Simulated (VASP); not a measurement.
Input of the run:

POSCAR:
```
TiO2
1.0
    4.8126997814      0.0000000000      0.0000000000
    0.0000000000      4.8718844600      0.0000000000
   -0.8628854487      0.0000000000      4.9665942755
Ti O
4 8
Direct
    0.2774352600      0.0528083600      0.2131482700
    0.7225647400      0.5528083600      0.2868517300
    0.7225647400      0.9471916400      0.7868517300
    0.2774352600      0.4471916400      0.7131482700
    0.0638382200      0.1769655200      0.8515567400
    0.9361617800      0.6769655200      0.6484432600
    0.9361617800      0.8230344800      0.1484432600
    0.0638382200      0.3230344800      0.3515567400
    0.4453609900      0.7576317400      0.4667718600
    0.5546390100      0.2576317400      0.0332281400
    0.5546390100      0.2423682600      0.5332281400
    0.4453609900      0.7423682600      0.9667718600
```

INCAR.step1:
```
SYSTEM = TiO2
ALGO = Normal
EDIFF = 1E-6
ENCUT = 520
GGA = PS
ISIF = 2
ISMEAR = 0
LASPH = .True.
LCHARG = .True.
LMAXMIX = 4
LREAL = .False.
LWAVE = .False.
NELM = 60
PREC = Accurate
SIGMA = 0.02
```

KPOINTS.step1:
```
k-points
0
Gamma
  5 5 5
  0 0 0
```

INCAR.step2:
```
SYSTEM = TiO2
ALGO = Normal
EDIFF = 1E-6
ENCUT = 520
GGA = PS
ICHARG = 11
ISIF = 2
ISMEAR = -5
LASPH = .True.
LCHARG = .False.
LMAXMIX = 4
LORBIT = 11
LREAL = .False.
LWAVE = .False.
NEDOS = 2001
NELM = 60
PREC = Accurate
SIGMA = 0.02
```

KPOINTS.step2:
```
k-points
0
Gamma
  8 8 8
  0 0 0
```

System: TiO₂, space group P2_1/c, 12 atoms in the cell.

Method: PBEsol, VASP PAW PBE potentials, release 64 (Ti_sv, O), no spin polarisation, no spin-orbit coupling, 5×5×5 k mesh in the self-consistent step, 520 eV cutoff, Gaussian smearing of 0.02 eV (VASP 6.6.1).

What does the calculation give for the electronic structure?

There is a gap; over the k points computed it is 2.24 eV. By projected weight, the top eV of the valence band is O (89 %); the bottom eV of the conduction band is Ti almost alone (inside the spheres).

The density of states was taken on a 8×8×8 mesh with the tetrahedron method. The PAW data sets were made with another functional. LDA, GGA and most meta-GGA functionals understate gaps. The usual form of TiO2 is rutile or anatase.

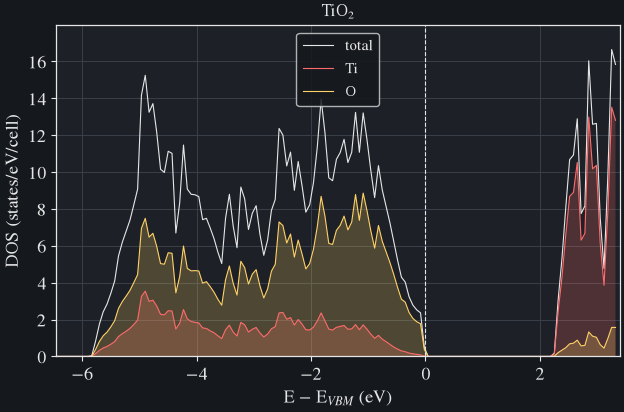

Density of states. Energies are counted from the top of the valence band. The partial curves are projected inside the PAW spheres; the rest of the total lies in parts that aren't drawn and between the spheres.

Run time: the VASP run behind this (12 atoms in its input) took 7.7 min (wall time) on one MPI rank of Intel Xeon Platinum 8559C (Emerald Rapids). Command: `mpirun -np 1 vasp_std > vasp.out`. The host was shared with other jobs.
